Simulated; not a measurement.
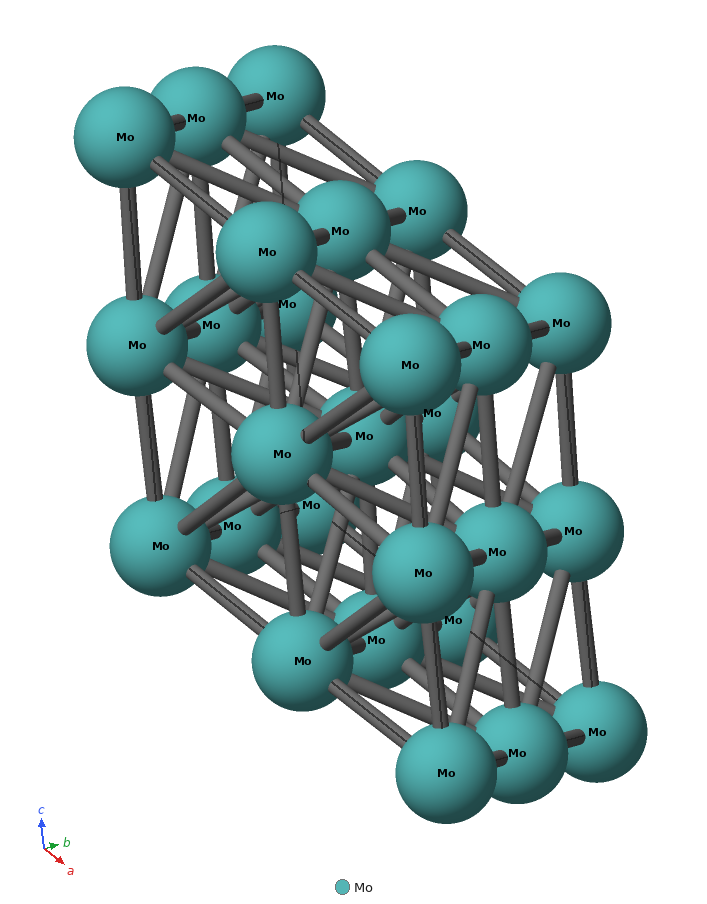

A ball-and-stick rendering, viewed slightly off an axis. One unit cell is outlined, and atoms on its boundary appear in each equivalent place.

The box has a = 5.50 Å, b = 5.12 Å, c = 5.28 Å, α = 103.43°, β = 110.01°, γ = 111.55°.

### How many atoms are there in one cell?

8 (molybdenum), counting shared atoms by their share.

### From which higher-symmetry structure does this one deviate slightly?

It is a distorted form of a body-centred cubic structure, space group Im-3m (No. 229) within 0.60 Å: body-centred cubic (W type).

Origin of the cell: a structure as deposited in the Crystallography Open Database. The cell was then strained or its atoms displaced on purpose. It was run through an electronic-structure code as a DFT input.

At this level of theory the run's own cell isn't at rest (compressed, at 13 GPa and force components up to 1.4 eV/Å), so its distances can differ from those at equilibrium, the more so the softer the solid.

The PBEsol single point behind this (8 atoms in its input) took 76 s on 2 threads of AMD EPYC 9R45 (Zen 5), with a peak memory of 4.2 GiB. The host was shared with other jobs. The program was a development build.
